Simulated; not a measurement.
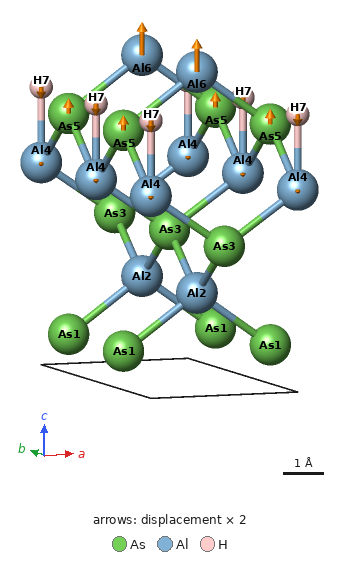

A constrained relaxation of a slab of composition Al₃As₃H (cut from the F-43m phase). The starting structure is drawn; orange arrows show the displacements, 2 times their true length.

Style: ball-and-stick. Shown: the 1 × 2 repeat of the cell, outlined in the plane, without the vacuum, slightly off an axis.

Case: H put at a hollow Al-Al site. The slab is the (1 0 0) face of AlAs with H on it. 3 atoms are held fixed.

These are results of an electronic-structure code, DFT PBEsol, scalar-relativistic, plane waves, PAW, not measurements. Settings: plane-wave cutoff 420 eV; k-point mesh 7 × 7 × 1; occupations gaussian; smearing width 0.05 eV; collinear spin; dipole correction; atoms relaxed in a fixed cell; force threshold 0.03 eV/Å; at most 70 steps.

### Which element moves most?

Aluminium: up to 0.43 Å, against 0.20 Å for arsenic.

### Describe the change and its energy.

After 5 geometry steps the energy has fallen by 0.225 eV per cell of the calculation. Largest force component left free by the constraints: 0.58 eV/Å at the start, 0.0072 eV/Å at the end. Al6 moves most: 0.43 Å along the normal (+c). Largest moves by element: Al 0.43 Å, As 0.20 Å, H 0.16 Å. The lattice vectors keep their values. Near-neighbour distances that change, for instance: Al4–As5 2.492 → 2.650 Å, As5–Al6 2.461 → 2.600 Å, Al4–H7 1.943 → 1.839 Å, As3–Al4 2.431 → 2.401 Å. Bond angles that change, for instance: Al4–As5–Al4 107.2° → 98.4°, As5–Al4–As5 107.2° → 98.4°, Al6–As5–Al6 109.2° → 101.0°.

Limits of the set-up: the periodic images lie only 4.0 Å apart, so the values are limited by the cell's size.

The PBEsol relaxation behind this (7 atoms in its input) took 5.3 min on 2 threads of Arm Neoverse V2, with a peak memory of 0.8 GiB. Launch command: `dft run input.yaml --threads 2 --pin off --max-ram 5120MiB --backend cpu --events-out ev --progress --plain --runs-dir out`. The host was shared, so the time is rough. The program was a development build.
